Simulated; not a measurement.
## Mo: 5 runs along one coordinate

System: Mo (I4/mmm, 1 atom in the cell).
Method: DFT PBE, scalar-relativistic, plane waves, PAW, no spin polarisation.

The 5 runs differ only in the geometry, by a strain of the cell at fixed fractional positions. Against run 3, the strain is εxx = η and εyy = η. The structure derives from an entry of the Crystallography Open Database.

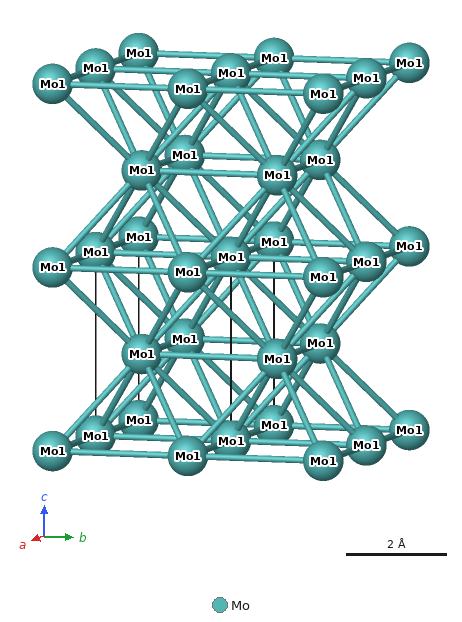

Figure 1. The structure of run 3 (ball-and-stick view of the cell 2 times as large as that of the calculation, set on its symmetry axes, repeated 2 × 2 × 2, seen slightly off an axis; atoms are numbered from 1 in the order of the input).

### Input of run 3
```yaml
crystal:
  lattice:
    - [0.0, 2.015, 1.8538]
    - [2.015, 0.0, 1.8538]
    - [2.015, 2.015, 0.0]
  atoms:
    - { symbol: Mo, position: [0.0, 0.0, 0.0] }
basis:
  ecutwfc: 420
kpoints:
  mp_grid: { grid: [20, 20, 20] }
hamiltonian:
  xc: pbe
scf:
  occupations: { method: gaussian, width: 0.15 }
output:
  forces: true
  stress: true
  eigenvalues: true
```

Command:
```bash
dft run input.yaml --threads 1 --pin off --max-ram 1228MiB --backend cpu --events-out ev --progress --plain --runs-dir out
```

Run 2 differs from it as follows:
```diff
-    - [0.0, 2.015, 1.8538]
-    - [2.015, 0.0, 1.8538]
-    - [2.015, 2.015, 0.0]
+    - [0.0, 1.9344, 1.8538]
+    - [1.9344, 0.0, 1.8538]
+    - [1.9344, 1.9344, 0.0]
```

### Results, with one run withheld

| run | strain parameter η (%) | free energy per atom, from the lowest run given (meV) | pressure (GPa) |
| --- | --- | --- | --- |
| 1 | −8.0000 | 827.53 | 86.07 |
| 2 | −4.0000 | ? | ? |
| 3 | 0.0000 | 97.49 | 17.22 |
| 4 | 4.0000 | 0.00 | −3.80 |
| 5 | 8.0000 | 33.87 | −19.11 |

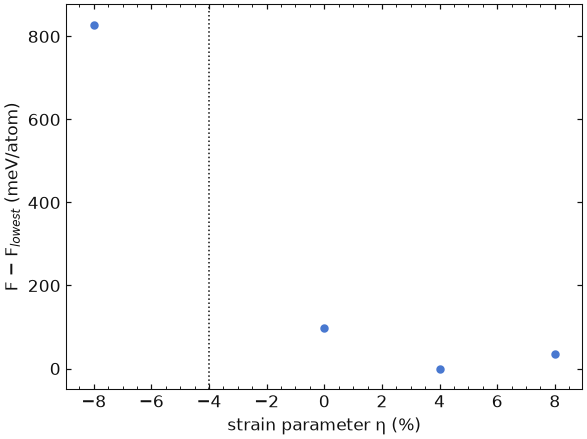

Figure 2. Free energy per atom of the runs given; the dotted line marks run 2.

Fit the runs given and predict run 2.

A quadratic polynomial in the coordinate, fitted to the 4 runs given, misses them by at most 10.25 meV per atom. With x = η − 1.0000, it reads F = 61.003 − 39.071 x + 5.1063 x² (meV per atom). At run 2 it gives 384.02 meV per atom, and the run itself gives 359.14. The fit has its minimum at η = 4.8258 %. So low a polynomial doesn't follow these energies more closely.

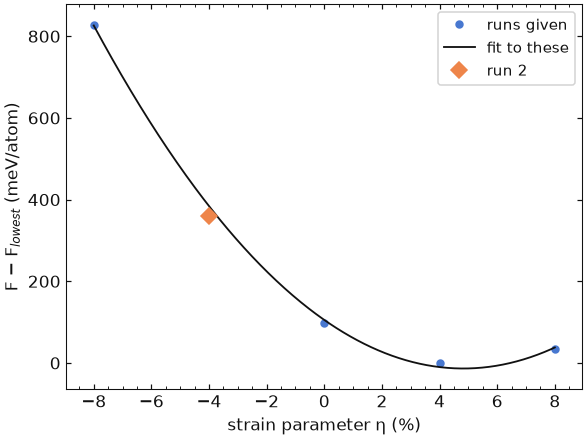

Figure 3. The fit and the withheld run.

### Output, shortened to warnings, some set-up lines, iterations and results (run 2)
```
Basis set: ecut = 420 eV, 275 PW (Γ), exchange–correlation on 36×36×40 points (8 copies of the dense FFT grid, shifted against one another)
Symmetry: 16 space group operations
k-points: 641 of 8000
Initial density: superposition of atomic densities (neutral atoms: chi_scale 0, normalization atom), corrected by the library's trained network
[...]
SCF iter   1: F=—  HF=-4955.342642 eV  |F-HF|=—  |Δ(HF+E_count)|=         —  Δρ=5.43e-3  dr2=3.57e-3  ethr=1.77e-3  ⟨swp⟩=5.0  Hψ=40620  notcnv=0
SCF iter   2: F=—  HF=-4955.341533 eV  |F-HF|=—  |Δ(HF+E_count)|=   1.11e-3  Δρ=1.77e-3  dr2=2.35e-4  ethr=2.55e-5  ⟨swp⟩=1.7  Hψ=13387  notcnv=0
SCF iter   3: F=—  HF=-4955.341534 eV  |F-HF|=—  |Δ(HF+E_count)|=   9.24e-7  Δρ=5.13e-4  dr2=1.53e-5  ethr=1.68e-6  ⟨swp⟩=1.1  Hψ=7070  notcnv=0
SCF iter   4: F=—  HF=-4955.341537 eV  |F-HF|=—  |Δ(HF+E_count)|=   3.77e-6  Δρ=6.65e-5  dr2=1.28e-7  ethr=1.10e-7  ⟨swp⟩=1.9  Hψ=10713  notcnv=0
SCF iter   5: F=-4955.341538 eV  HF=-4955.341538 eV  |F-HF|=2.52e-9  |Δ(HF+E_count)|=   1.74e-7  Δρ=1.10e-5  dr2=4.00e-9  ethr=9.11e-10  ⟨swp⟩=2.1  Hψ=9466  notcnv=0
SCF iter   6: F=-4955.341538 eV  HF=-4955.341538 eV  |F-HF|=0.00e0  |Δ(HF+E_count)|=   2.68e-9  Δρ=2.26e-7  dr2=3.69e-12  ethr=2.85e-11  ⟨swp⟩=2.3  Hψ=22391  notcnv=0
SCF 1 converged in 6 iterations: F = -4955.341538 eV  dr2 = 3.69e-12
SCF converged after 6 iterations
Free energy (F): -4955.341538 eV
Harris-Foulkes:  -4955.341538 eV  (|F-HF|=0.00e0)
Internal energy: -4955.330027 eV  (E = F + TS)
E sigma→0 (E₀):  -4955.335782 eV
Entropy (-TS):   -0.011510 eV (-11.510 meV/atom)
Fermi energy:    23.767892 eV
--- Per-component energies (eV) ---
  E_band       = -11.688312
  E_kinetic    = 447.930208
  E_local      = -700.637810  (includes V_loc(G=0)·N_el)
  E_nonlocal   = 144.550675
  E_hartree    = 236.765578
  E_xc         = -185.512911
  E_vxc        = -231.763473  (∫ρ·V_xc dr)
  E_paw        = -3202.214927  (= ΣΔE_a)
  E_vpaw       = -145.299078  (= ΣTr[D̂ρ^β])
  E_aug_tail   = 0.000046  (compensation charges beyond the density's cutoff)
  E_ewald      = -1696.210887
  E_smearing   = -0.011510  (= −TS)
  E_closure    = 0.000000  (closes the sum)
  Σ components = -4955.341538   (vs F -4955.341538, Δ=0.00e0)
--- Forces (eV/Å), atoms counted from 1 ---
  atom   1  Mo    -0.00000000     0.00000000    -0.00000000
  max |Σ_I F_I| component: 8.63e-32 eV/Å
--- Stress (GPa, compression-positive) ---
       49.243089       0.000000      -0.000000
        0.000000      49.243089      -0.000000
       -0.000000      -0.000000      39.641085
  P = ⅓ Tr σ = 46.0424 GPa (460.424 kbar)
```

Time and hardware: 5 timed runs behind this (PBE single point) took 0.94 to 3.2 s of wall time each (median 2.7 s), on one thread (processor not recorded). The program was a development build.
